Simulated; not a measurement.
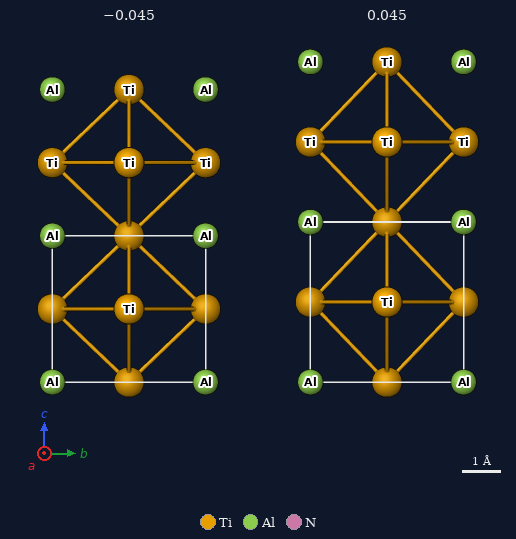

A crystal of Ti₃AlN (set up in Pm-3m), under strain along c alone (the other axes held, atoms fixed by symmetry), with energies (extrapolated to zero smearing) counted from the relaxed crystal, which is the row at zero. The picture shows the first and the last member. Style: ball-and-stick. Shown: the cell of the calculation, repeated 1 × 1 × 2 with one cell outlined, along the a axis.

Computed with an electronic-structure code: DFT PBEsol, scalar-relativistic, plane waves, PAW. Settings: plane-wave cutoff 420 eV; k-point mesh 10 × 10 × 10; occupations gaussian; smearing width 0.1 eV; no spin polarisation.

| strain | energy (meV/atom) | a (Å) | c (Å) |
| --- | --- | --- | --- |
| −0.045 | 24.04 | 4.086 | 3.902 |
| −0.03 | 9.73 | 4.086 | 3.964 |
| −0.015 | ? | ? | ? |
| 0.0 | 0.00 | 4.086 | 4.086 |
| 0.015 | 2.05 | 4.086 | 4.148 |
| 0.03 | 7.69 | 4.086 | 4.209 |
| 0.045 | 16.74 | 4.086 | 4.270 |

> Estimate the missing row from the others, and compare with the calculation.

A parabola through three neighbouring rows (−0.045, −0.03, 0.0) gives, with Lagrange weights, (−0.3333)(24.04) + (1.0000)(9.73) + (0.3333)(0.00) = 1.72 meV/atom. The calculation gives 2.17 meV/atom (a = 4.086 Å, c = 4.025 Å). The estimate is 0.45 meV/atom too low. From the first member to the last: N–Ti 1.951 → 2.135 Å, Ti–Ti 2.825 → 2.955 Å.

The whole series:

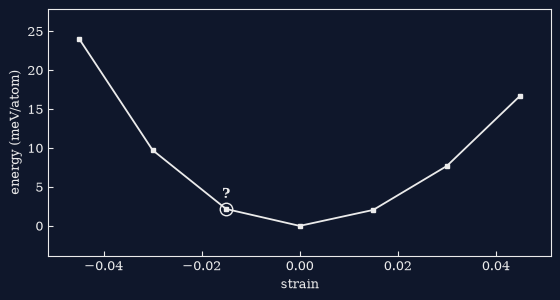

Cost: 7 of the runs behind this (PBEsol single point; inputs of 5 atoms) needed 6.5 to 19 s of wall time each (median 14 s), on one thread of Arm Neoverse V1. Launch command: `dft run input.yaml --threads 1 --pin off --max-ram 2560MiB --backend cpu --events-out ev --progress --plain --runs-dir out`. The hosts were shared, and the program was a development build.
